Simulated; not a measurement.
Run report: LiNbO3, nudged elastic band (part 3 of 3)

LiNbO3 (10 atoms in the cell); DFT PBE, scalar-relativistic, plane waves, PAW, no spin polarisation; cutoff 420 eV, 6×6×6 k-mesh, Gaussian smearing of 0.05 eV. The structure derives from an entry of the Crystallography Open Database. It belongs to a series of runs on one base structure; here: band between the two distorted minima.

Geometry of the input (Å; fractional positions):
```
2.6116  1.5078  4.5983
-2.6116  1.5078  4.5983
0.0000  -3.0156  4.5983
Li 0.2156  0.2156  0.2156
Li 0.7156  0.7156  0.7156
Nb -0.0044  -0.0044  -0.0044
Nb 0.4956  0.4956  0.4956
O  0.1389  0.3840  0.7748
O  0.7748  0.1389  0.3840
O  0.3840  0.7748  0.1389
O  0.8840  0.6389  0.2748
O  0.2748  0.8840  0.6389
O  0.6389  0.2748  0.8840
```

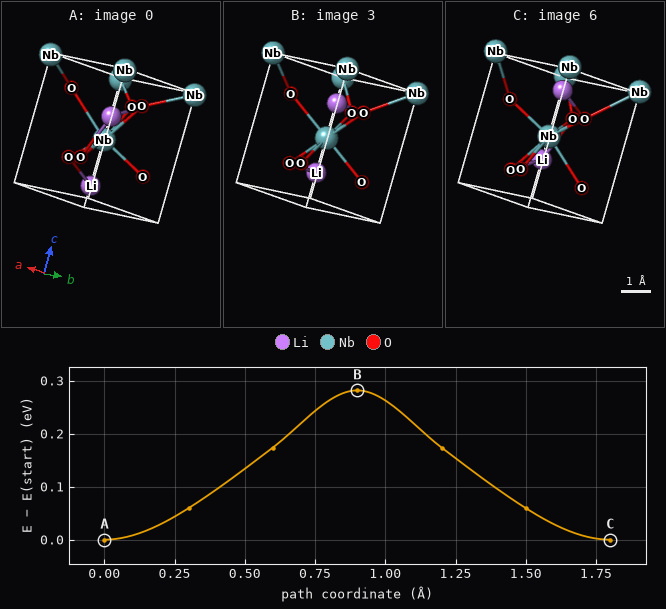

*Images of the last band (counted from 0; ball-and-stick, reduced simulation cell, seen at an oblique angle) above the energy along the path; the line is a cubic interpolation that uses the forces.*

The highest image is number 3, 0.282 eV above the start and 0.282 eV above the end (the climbing image); start and end have the same energy. The path is 1.80 Å long, and Li1 moves most (0.95 Å). The band converged in 5 iterations.

```
SCF converged after 2 iterations
Free energy (F): -12929.182777 eV
Harris-Foulkes:  -12929.182777 eV  (|F-HF|=1.86e-8)
Internal energy: -12929.182777 eV  (E = F + TS)
E sigma→0 (E₀):  -12929.182777 eV
Fermi energy:    8.415085 eV
--- Per-component energies (eV) ---
  E_band       = -539.518106
  E_kinetic    = 1882.421583
  E_local      = -4331.973670  (includes V_loc(G=0)·N_el)
  E_nonlocal   = 448.273189
  E_hartree    = 1465.927915
  E_xc         = -817.013841
  E_vxc        = -1020.402268  (∫ρ·V_xc dr)
  E_paw        = -7133.207593  (= ΣΔE_a)
  E_vpaw       = -449.702189  (= ΣTr[D̂ρ^β])
  E_aug_tail   = 0.014547  (compensation charges beyond the density's cutoff)
  E_ewald      = -4443.624907
  E_smearing   = -0.000000  (= −TS)
  E_closure    = -0.000000  (closes the sum)
  Σ components = -12929.182777   (vs F -12929.182777, Δ=0.00e0)
--- Forces (eV/Å), atoms counted from 1 ---
  atom   1  Li     0.00000055     0.00000055    -0.00000542
  atom   2  Li    -0.00000073    -0.00000081     0.00000536
  atom   3  Nb     0.00000135     0.00000165     0.00000088
  atom   4  Nb    -0.00000247     0.00000010    -0.00000082
  atom   5  O     -0.00002571    -0.00032239    -0.00024973
  atom   6  O      0.00029419     0.00013531    -0.00024863
  atom   7  O     -0.00026626     0.00018378    -0.00024804
  atom   8  O      0.00002657     0.00032261     0.00024983
  atom   9  O     -0.00029385    -0.00013614     0.00024843
  atom  10  O      0.00026636    -0.00018465     0.00024813
  max |Σ_I F_I| component: 9.16e-9 eV/Å
--- Band table (eV; the first three rows and the last of 112) ---
  k-point 0: bands = ["-47.3231", "-47.3095", "-35.7479", "-35.7462", "-23.5493", "-23.5493", "-23.5300", "-23.3906", "-23.3906", "-23.3495", "-9.8565", "-9.3309", "-9.3309", "-8.1525", "-8.1439", "-8.1439", "2.3323", "2.3323", "2.7007", "2.8406", "2.8406", "3.7336", "4.9273", "4.9273", "5.4941", "5.8431", "6.4069", "6.6849", "6.6849", "6.9118", "6.9118", "6.9593", "6.9593", "7.0903", "9.7156", "9.7156", "9.8838", "11.7808", "11.7808", "12.7313", "14.1593", "14.4721", "14.4721", "17.9449"]
  k-point 1: bands = ["-47.3222", "-47.3104", "-35.7478", "-35.7463", "-23.5396", "-23.5391", "-23.5183", "-23.4021", "-23.4017", "-23.3620", "-9.7523", "-9.2642", "-9.2604", "-8.2677", "-8.2397", "-8.2351", "2.5239", "2.5484", "2.8716", "2.9536", "2.9736", "3.7512", "4.7477", "4.8724", "5.2581", "5.7206", "6.1675", "6.3245", "6.5244", "6.7385", "6.8045", "6.8651", "7.0291", "7.1011", "9.9741", "10.0382", "10.1795", "11.8815", "11.8868", "12.5281", "14.4201", "14.5168", "14.5297", "17.5553"]
  k-point 2: bands = ["-47.3197", "-47.3129", "-35.7475", "-35.7466", "-23.5126", "-23.5110", "-23.4861", "-23.4331", "-23.4317", "-23.3958", "-9.4630", "-9.0823", "-9.0641", "-8.5903", "-8.4705", "-8.4692", "3.0270", "3.0441", "3.2583", "3.3561", "3.4530", "3.8525", "4.3223", "4.5798", "4.6382", "5.2487", "5.3713", "5.4702", "6.4390", "6.7442", "6.8004", "6.8039", "7.0315", "7.0458", "10.5889", "10.6352", "10.8173", "11.8020", "11.8230", "12.0388", "14.6777", "14.9367", "15.3400", "16.8037"]
  k-point 111: bands = ["-47.3164", "-47.3162", "-35.7471", "-35.7471", "-23.4714", "-23.4714", "-23.4713", "-23.4713", "-23.4429", "-23.4428", "-9.0609", "-9.0608", "-8.7739", "-8.7739", "-8.7739", "-8.7739", "3.5241", "3.5241", "3.5241", "3.5241", "3.9889", "3.9890", "4.3395", "4.3395", "4.3396", "4.3396", "4.7827", "4.7827", "6.5668", "6.5669", "6.8636", "6.8636", "6.8636", "6.8636", "11.3079", "11.3081", "11.5620", "11.5620", "11.5622", "11.5622", "15.7111", "15.7111", "15.7114", "15.7114"]
this run last wrote the band of iteration 5 to [file]
--- NEB band (7 images, 5 band iterations, 159 SCF iterations) ---
  forward barrier  = 0.281647 eV
  backward barrier = 0.281647 eV
  lagrangian_above_aufbau_ev (what the smearing adds, to first order; not taken off the barriers): saddle image -0.000000 eV, end points -0.000000 and -0.000000 eV
  climbing image's point = of an order that was not read
  energies are F+E_penalty+E_count in eV, relative to image 0
  image     s (Å)  Δ vs image 0  max|band force component| (eV/Å)
      0    0.0000      0.000000                                 —
      1    0.2999      0.059465                          1.369e-2
      2    0.6000      0.173838                          1.574e-2
  *   3    0.9001      0.281647                          3.226e-4
      4    1.2002      0.173838                          1.580e-2
      5    1.5003      0.059465                          1.369e-2
      6    1.8002      0.000000                                 —
  climbing-image geometry (image 3):
  cell:  # Å, volume = 108.6386 Å³
    - [2.6115578418, 1.507783623, 4.5982666595]
    - [-2.6115578418, 1.507783623, 4.5982666595]
    - [0.0, -3.0155672459, 4.5982666595]
  atoms:
    - { symbol: Li, position: [0.24999986996635104, 0.24999937145487303, 0.24999967157967004] }
    - { symbol: Li, position: [0.7500001489313947, 0.750000639371321, 0.7500003352807109] }
    - { symbol: Nb, position: [-3.487975908582456e-8, 1.3805700866907321e-8, 7.449486032851591e-9] }
    - { symbol: Nb, position: [0.5000000042082414, 0.5000000060774812, 0.4999999845660986] }
    - { symbol: O, position: [0.13038278589458013, 0.36961979401242934, 0.7499987473386105] }
    - { symbol: O, position: [0.7499987731620471, 0.1303827616081361, 0.36961979131649697] }
    - { symbol: O, position: [0.3696198658719766, 0.7499987056529811, 0.13038271948556596] }
    - { symbol: O, position: [0.8696172072752119, 0.6303801992913238, 0.2500012611068463] }
    - { symbol: O, position: [0.25000123637500493, 0.869617231943545, 0.6303802040884465] }
    - { symbol: O, position: [0.6303801430949515, 0.2500012766822088, 0.8696172776880682] }
```

The last band as extended XYZ (Å, eV, eV/Å)
```
10
Lattice="2.6116 1.5078 4.5983 -2.6116 1.5078 4.5983 0.0000 -3.0156 4.5983" Properties=species:S:1:pos:R:3:forces:R:3 image=0 energy=-12929.46442
Li    0.0000    0.0000    2.9740    0.0000   0.0000  -0.0016
Li    0.0000    0.0000    9.8714    0.0000   0.0000  -0.0016
Nb    0.0000    0.0000   -0.0613    0.0000   0.0000   0.0002
Nb    0.0000    0.0000    6.8361    0.0000   0.0000   0.0002
O    -0.6399   -1.5479    5.9670   -0.0017   0.0011   0.0005
O     1.6605    0.2198    5.9670   -0.0001  -0.0021   0.0005
O    -1.0206    1.3281    5.9670    0.0018   0.0010   0.0005
O     0.6399    1.4677    8.2661    0.0017   0.0011   0.0005
O    -1.5910   -0.1797    8.2661   -0.0018   0.0010   0.0005
O     0.9511   -1.2880    8.2661    0.0001  -0.0021   0.0005
10
Lattice="2.6116 1.5078 4.5983 -2.6116 1.5078 4.5983 0.0000 -3.0156 4.5983" Properties=species:S:1:pos:R:3:forces:R:3 image=1 energy=-12929.40496
Li    0.0000    0.0000    3.1510    0.0000   0.0000  -0.2014
Li    0.0000    0.0000   10.0484    0.0000   0.0000  -0.2014
Nb    0.0000    0.0000   -0.0839    0.0000   0.0000  -0.0173
Nb    0.0000    0.0000    6.8135    0.0000   0.0001  -0.0172
O    -0.6401   -1.5319    5.9020   -0.0142  -0.0127   0.0725
O     1.6467    0.2116    5.9020    0.0181  -0.0060   0.0725
O    -1.0066    1.3203    5.9020   -0.0039   0.0186   0.0725
O     0.6401    1.4837    8.2011    0.0141  -0.0118   0.0732
O    -1.6050   -0.1875    8.2011    0.0032   0.0181   0.0732
O     0.9648   -1.2962    8.2011   -0.0173  -0.0063   0.0732
10
Lattice="2.6116 1.5078 4.5983 -2.6116 1.5078 4.5983 0.0000 -3.0156 4.5983" Properties=species:S:1:pos:R:3:forces:R:3 image=2 energy=-12929.29059
Li    0.0000    0.0000    3.3240    0.0000   0.0000  -0.1929
Li    0.0000    0.0000   10.2214    0.0000   0.0000  -0.1929
Nb    0.0000    0.0000   -0.0888    0.0000   0.0000  -0.1371
Nb    0.0000    0.0000    6.8086    0.0000   0.0000  -0.1369
O    -0.6336   -1.5156    5.8325   -0.0260  -0.0034   0.1097
O     1.6294    0.2090    5.8325    0.0160  -0.0208   0.1097
O    -0.9957    1.3065    5.8325    0.0100   0.0242   0.1097
O     0.6336    1.5000    8.1316    0.0259  -0.0026   0.1103
O    -1.6158   -0.2012    8.1316   -0.0107   0.0237   0.1103
O     0.9822   -1.2987    8.1316   -0.0152  -0.0212   0.1103
10
Lattice="2.6116 1.5078 4.5983 -2.6116 1.5078 4.5983 0.0000 -3.0156 4.5983" Properties=species:S:1:pos:R:3:forces:R:3 image=3 energy=-12929.18278
Li    0.0000    0.0000    3.4487    0.0000   0.0000   0.0000
Li    0.0000    0.0000   10.3461    0.0000   0.0000   0.0000
Nb    0.0000    0.0000    0.0000    0.0000   0.0000   0.0000
Nb    0.0000    0.0000    6.8974    0.0000   0.0000   0.0000
O    -0.6248   -1.5078    5.7478    0.0000  -0.0003  -0.0003
O     1.6182    0.2128    5.7478    0.0003   0.0001  -0.0002
O    -0.9934    1.2950    5.7478   -0.0003   0.0002  -0.0002
O     0.6248    1.5078    8.0470    0.0000   0.0003   0.0003
O    -1.6182   -0.2128    8.0470   -0.0003  -0.0001   0.0002
O     0.9934   -1.2950    8.0470    0.0003  -0.0002   0.0002
10
Lattice="2.6116 1.5078 4.5983 -2.6116 1.5078 4.5983 0.0000 -3.0156 4.5983" Properties=species:S:1:pos:R:3:forces:R:3 image=4 energy=-12929.29059
Li    0.0000    0.0000    3.5734    0.0000   0.0000   0.1929
Li    0.0000    0.0000   10.4708    0.0000   0.0000   0.1929
Nb    0.0000    0.0000    0.0888    0.0000   0.0000   0.1371
Nb    0.0000    0.0000    6.9862    0.0000   0.0000   0.1369
O    -0.6336   -1.5000    5.6632   -0.0259   0.0024  -0.1104
O     1.6158    0.2012    5.6632    0.0109  -0.0237  -0.1104
O    -0.9822    1.2987    5.6632    0.0151   0.0212  -0.1104
O     0.6336    1.5156    7.9623    0.0260   0.0036  -0.1096
O    -1.6294   -0.2090    7.9623   -0.0161   0.0208  -0.1096
O     0.9957   -1.3065    7.9623   -0.0099  -0.0243  -0.1096
10
Lattice="2.6116 1.5078 4.5983 -2.6116 1.5078 4.5983 0.0000 -3.0156 4.5983" Properties=species:S:1:pos:R:3:forces:R:3 image=5 energy=-12929.40496
Li    0.0000    0.0000    3.7464    0.0000   0.0000   0.2014
Li    0.0000    0.0000   10.6438    0.0000   0.0000   0.2014
Nb    0.0000    0.0000    0.0839    0.0000   0.0000   0.0173
Nb    0.0000    0.0000    6.9813    0.0000   0.0000   0.0173
O    -0.6401   -1.4837    5.5937   -0.0141   0.0122  -0.0729
O     1.6050    0.1875    5.5937   -0.0035  -0.0183  -0.0729
O    -0.9648    1.2962    5.5937    0.0176   0.0062  -0.0729
O     0.6401    1.5319    7.8928    0.0141   0.0123  -0.0728
O    -1.6467   -0.2116    7.8928   -0.0177   0.0061  -0.0728
O     1.0066   -1.3203    7.8928    0.0036  -0.0184  -0.0728
10
Lattice="2.6116 1.5078 4.5983 -2.6116 1.5078 4.5983 0.0000 -3.0156 4.5983" Properties=species:S:1:pos:R:3:forces:R:3 image=6 energy=-12929.46442
Li    0.0000    0.0000    3.9234    0.0000   0.0000   0.0016
Li    0.0000    0.0000   10.8208    0.0000   0.0000   0.0016
Nb    0.0000    0.0000    0.0613    0.0000   0.0000  -0.0002
Nb    0.0000    0.0000    6.9587    0.0000   0.0000  -0.0002
O    -0.6399   -1.4677    5.5287   -0.0017  -0.0011  -0.0005
O     1.5910    0.1797    5.5287    0.0018  -0.0010  -0.0005
O    -0.9511    1.2880    5.5287   -0.0001   0.0021  -0.0005
O     0.6399    1.5479    7.8278    0.0017  -0.0011  -0.0005
O    -1.6605   -0.2198    7.8278    0.0001   0.0021  -0.0005
O     1.0206   -1.3281    7.8278   -0.0018  -0.0010  -0.0005
```

Summary

| quantity | value |
| --- | --- |
| outcome | converged |
| highest image above the start | 0.282 eV |
| highest image above the end | 0.282 eV |
| space group of the start (tolerance 0.01 Å) | R3c (161) |
| electrons treated | 68 |
| wall time | 9.8 min (CPU time 17 min) |
| peak memory | 1.9 GiB |

Whether the highest image is a saddle point, and of what order, was not checked.

Hardware used: 2 threads of AMD EPYC 7R43 (Zen 3). The host was shared with other jobs. The program was a development build.
